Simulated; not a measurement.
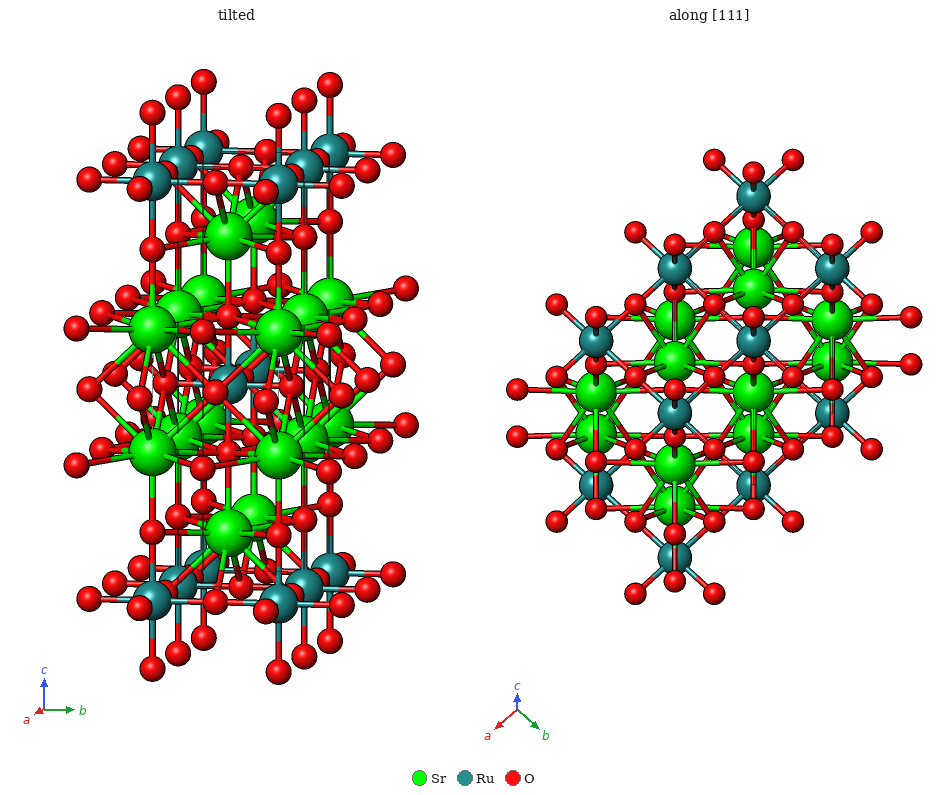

The crystal in a ball-and-stick representation, seen slightly off an axis and along [111]. A 2×1×1 array of cells is drawn; the conventional unit cell has the solid edges. Some atoms of the next cells are drawn as well. Cell: a = 3.871 Å, b = 3.871 Å, c = 12.702 Å, α = 90.00°, β = 90.00°, γ = 90.00°.

What structure is drawn here?

Formula: Sr₂RuO₄. Space group I4/mmm (No. 139), lattice body-centred tetragonal. The prototype is K₂NiF₄ type. Atoms per cell: 14 (4 Sr, 2 Ru, 8 O). Each Sr has nine O at about 2.4 to 2.7 Å. About every Ru there are six O in a distorted octahedral arrangement at about 1.9 to 2.1 Å. O takes two kinds of site: 4c with four Sr and two Ru in a distorted octahedral arrangement (about 2.7 Å to Sr, 1.9 Å to Ru); 4e with five Sr and one Ru in a distorted octahedral arrangement (about 2.4 to 2.7 Å to Sr, 2.1 Å to Ru). With all bonds counted the structure is a three-dimensional framework. Leaving out the bonds to Sr, what remains is RuO4 layers parallel to (001).

It goes back to a structure as deposited in the Crystallography Open Database. Earlier steps of the study may have refined or changed the cell and positions. It was the input of a calculation with the program.

Timing: the run behind this (7 atoms in its input) took 35 s on 2 threads (processor not recorded). The program was a development build.
